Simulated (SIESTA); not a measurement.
System: AlAs (space group P6_3mc).

How it was computed, with SIESTA 5.4.2: DFT in numerical atomic orbitals with pseudopotentials, no spin polarisation; energies at scaled volumes of the given cell, shape and fractions fixed, counted from the fit's minimum, third-order Birch-Murnaghan fit. All runs: no spin polarisation.

k mesh 8×8×4; occupations Fermi–Dirac; smearing width 0.05 eV; potentials PseudoDojo 0.4 standard, converted to PSML, two zetas on semicore shells.

What does the calculation give for the energy against volume, with one curve for each functional? The cases: PBEsol; LDA.

The fitted equilibrium volumes, smallest first, are LDA 22.531, PBEsol 23.103 Å³/atom. The fitted bulk moduli, smallest first, are PBEsol 73.4, LDA 75.1 GPa.

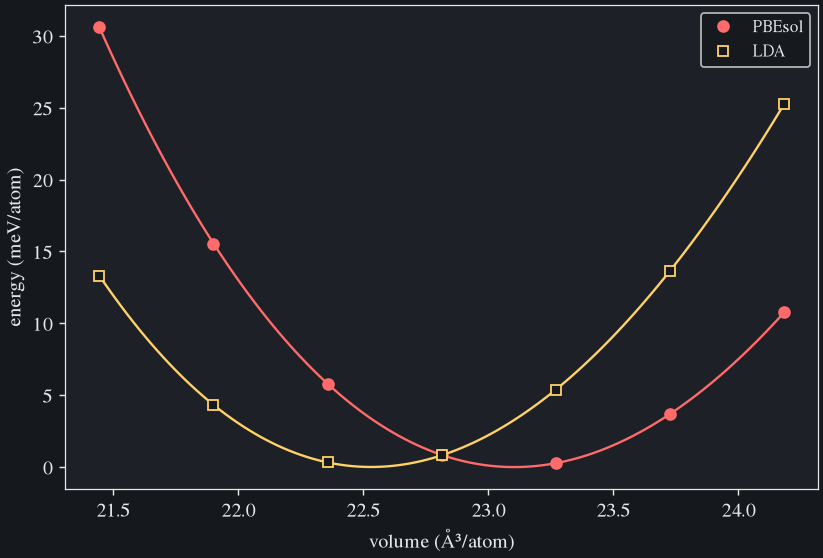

Limits of the calculation: mulliken charges of long orbitals; the atomic fractions, and in a volume scan the shape, are frozen while scaling, which makes layered, chain and framework solids too stiff.

Wall-clock times with 4 atoms in the input: LDA single point (7 runs), 58 to 66 s each; PBEsol single point (7 runs), 56 to 64 s each; PBEsol equation of state, 7 min; LDA equation of state, 7.1 min. They ran on one thread of Arm Neoverse V2. Each time covers all that its run computed. The hosts were shared with other jobs.
